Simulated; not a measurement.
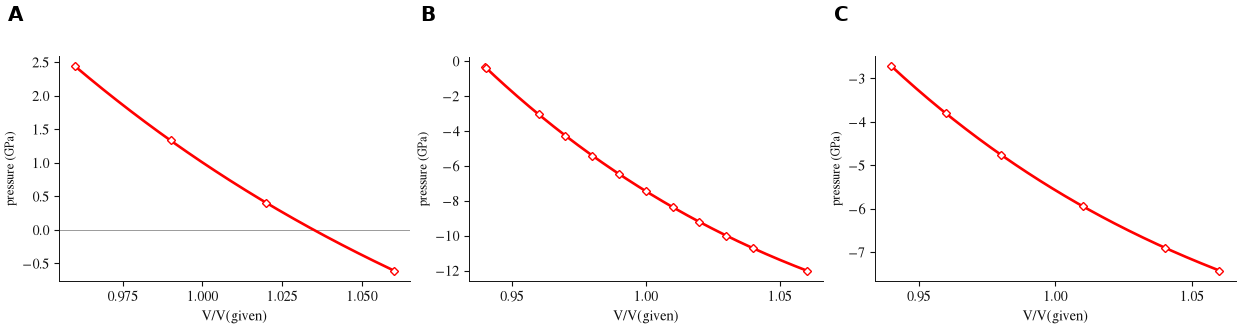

Each panel shows the pressure against V/V(given) for one of these solids: Ag, Fm-3m (No. 225), 17.1 Å³/atom; AgCl, Fm-3m (No. 225), 21.3 Å³/atom; RbCl, Pm-3m (No. 221), 26.2 Å³/atom.

How it was computed, with an electronic-structure code: periodic Kohn-Sham DFT of a crystal at fixed atoms, scaled to the stated factor times the given cell; pressure positive in compression, energy less spherical unpolarised free atoms. Level: LDA.

Question: Which panel belongs to which solid?

Answer: A is RbCl (pressure from −0.606 GPa to 2.441 GPa); B is Ag (pressure from −12.0 GPa to −0.3 GPa); C is AgCl (pressure from −7.422 GPa to −2.718 GPa).

For Ag, limits of the calculation: PAW files made with PBE; the volumes run don't bracket the minimum of the energy, so any equilibrium value is extrapolated.

For AgCl, limits of the calculation: PAW files made with PBE; the volumes run don't bracket the minimum of the energy, so any equilibrium value is extrapolated.

For RbCl, limits of the calculation: PAW files made with PBE.

Time and hardware: 22 timed runs behind this took 2.1 to 5 s of wall time each (median 2.5 s), on one thread of Arm Neoverse V1. Launch command: `dft run input.yaml --threads 1 --pin off --max-ram 3072MiB --backend cpu --events-out ev --progress --plain --runs-dir out`. The hosts were shared with other jobs. The program was a development build.
